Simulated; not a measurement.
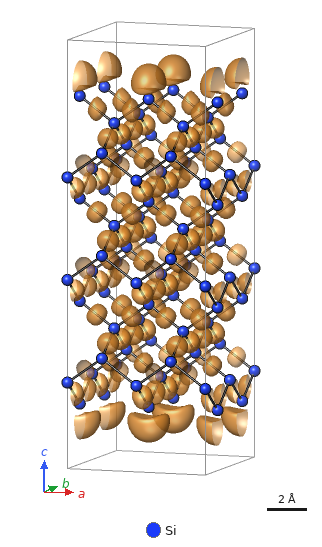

Figure. Si (slab). Isosurface of the ELF at 0.85 (orange), seen slightly off an axis. Core shells and regions of very low density are left out. Sticks mark near contacts.

Changed on purpose from its base cell (repeats removed: -1).

Theory: DFT PBEsol, scalar-relativistic, plane waves, PAW.

Core electrons are frozen (PAW), and the valence fields are smoothed inside the atomic spheres.

```
Si
1.0
     3.84172    0.00000    0.00000
     0.00000    3.84172    0.00000
     0.00000    0.00000   31.29902
Si
13
Cartesian
  0.0000 1.9209 7.4999
  0.0000 0.0000 8.8582
  1.9209 0.0000 10.2166
  1.9209 1.9209 11.5747
  0.0000 1.9209 12.9331
  0.0000 0.0000 14.2911
  1.9209 0.0000 15.6495
  1.9209 1.9209 17.0079
  0.0000 1.9209 18.3660
  0.0000 0.0000 19.7243
  1.9209 0.0000 21.0824
  1.9209 1.9209 22.4408
  0.0000 1.9209 23.7992
```

Where are the electrons localised?

The surface consists of 24 regions between bonded Si–Si atoms and two lobes on Si, pointing away from the bonds (lone pairs), counted in one cell of 13 atoms. Counts are for one cell; the picture repeats the cell along the surface.

Values along some short contacts:
Si–Si (2.35 Å): the ELF peaks at about 0.95 between the atoms.

The PBEsol single point behind this (13 atoms in its input) took 42 s of wall time on one thread of Intel Xeon Platinum 8488C (Sapphire Rapids), with a peak memory of 0.75 GiB. Command: `dft run input.yaml --threads 1 --pin off --max-ram 2560MiB --backend cpu --events-out ev --progress --plain --runs-dir out`. The host was shared with other jobs. The program was a development build.
